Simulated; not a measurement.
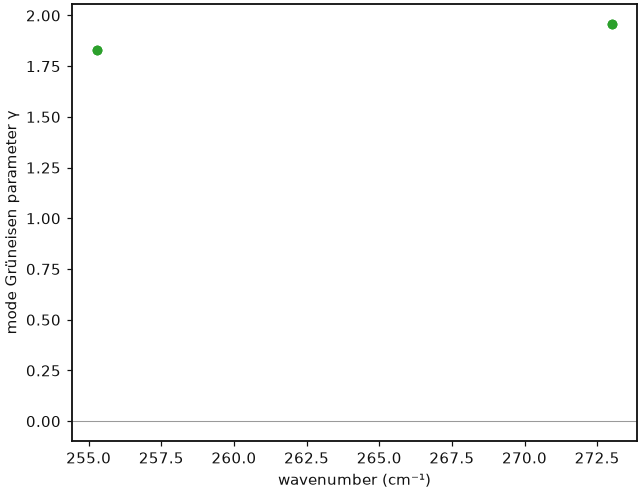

Method: mode Grüneisen parameters, minus d ln(frequency) over d ln(volume), from cells at 0.98 and 1.02 times the rest volume with shape and atoms relaxed, modes matched by rank; plane waves with PAW datasets, Γ-centred k mesh. Level: PBE, no spin polarisation.

- wave cutoff: 420 eV
- k mesh: 14×14×14
- occupations: Fermi–Dirac
- smearing width: 0.15 eV
- phonon method: linear response
- q mesh: 1×1×1

Starting cell:
```yaml
crystal:
  lattice:
    - [-2.04528, 2.04528, 2.89246]
    - [2.04528, -2.04528, 2.89246]
    - [2.04528, 2.04528, -2.89246]
  atoms:
    - { symbol: Al, position: [0.75000, 0.25000, 0.50000] }
    - { symbol: Al, position: [0.25000, 0.75000, 0.50000] }
    - { symbol: Cu, position: [0.50000, 0.50000, 0.00000] }
```

**Figure.** Mode Grüneisen parameters against frequency for Al₂Cu, space group Fm-3m (No. 225).

They run from 1.83 to 1.96; none is negative, so every mode shown stiffens under compression.

Limits of the calculation: metal sensitive to the k mesh; structure snapped to symmetry.

Wall time of the runs: PBE single point (2 runs, 3 atoms), 3.1 to 3.6 s each; PBE phonon run (3 runs), 40 to 54 s each; PBE cell relaxation (3 atoms), 44 s. They ran on one thread of AMD EPYC 7R43 (Zen 3). This isn't a like-for-like benchmark. The hosts were shared, so the times are rough. The program was a development build.
